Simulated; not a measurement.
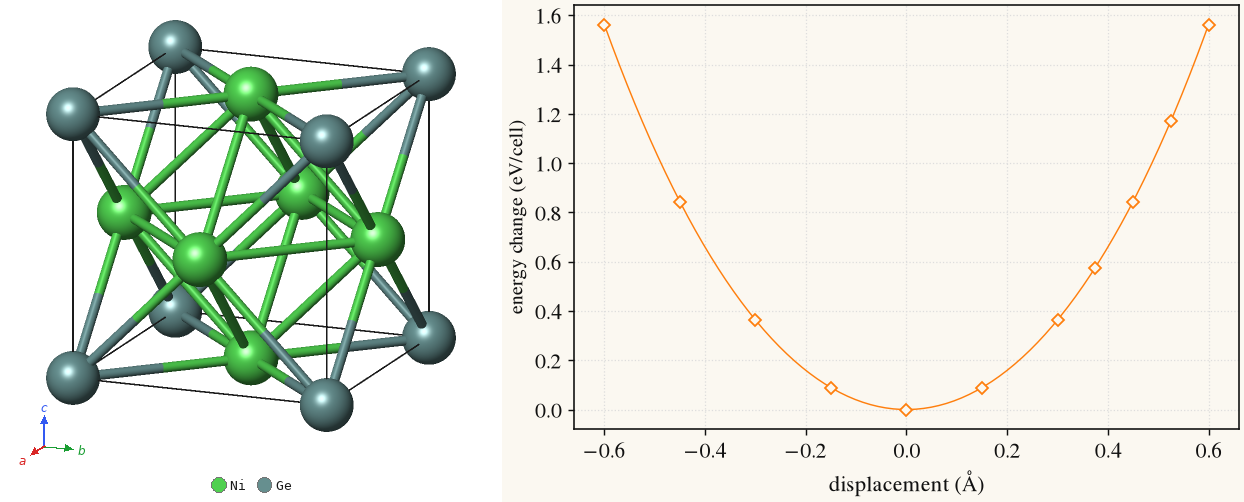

The picture above shows the energy change against displacement for Ni₃Ge, space group Pm-3m (No. 221). The cell is drawn beside the plot.

The given structure:
```
CELL_PARAMETERS angstrom
3.57792 0.00000 0.00000
0.00000 3.57792 0.00000
0.00000 0.00000 3.57792
ATOMIC_POSITIONS crystal
Ni 0.50000 0.00000 0.50000
Ni 0.00000 0.50000 0.50000
Ni 0.50000 0.50000 0.00000
Ge 0.00000 0.00000 0.00000
```

Calculation: one atom of a crystal moved along a line, all else fixed, by plane-wave density functional theory with PAW datasets, free energies less that of the undisturbed cell; scalar-relativistic. Level: PBE, no spin polarisation.

```tsv
setting	value
wave cutoff	420 eV
k mesh	14×14×14
occupations	Gaussian
smearing width	0.15 eV
k shift	(0, 0, 0) (mesh steps)
start	relaxed
moved atom	1
direction	(-1, 0, 0) (Cartesian unit vector)
```

The points at displacement −0.45, −0.15, 0.3 and 0.6 follow from computed ones by symmetry.

**Is the starting structure at a minimum along this coordinate?**

Yes: the energy rises on both sides of the starting structure, which is therefore a minimum along this path.

**What does the calculation give for the harmonic force constant k (E = k x²/2 near the start)?**

7.88 eV/Å².

Caveats: no spin polarisation, a magnetic state may lie lower.

Time and hardware: 7 of the runs behind this (PBE single point; inputs of 4 atoms) took 4.8 to 56 s of wall time each (median 35 s), on one thread of Intel Xeon 6975P-C (Granite Rapids). Launch command: `dft run input.yaml --threads 1 --pin off --max-ram 2560MiB --backend cpu --events-out ev --progress --plain --runs-dir out`. The hosts were shared, so the times are rough. The program was a development build.
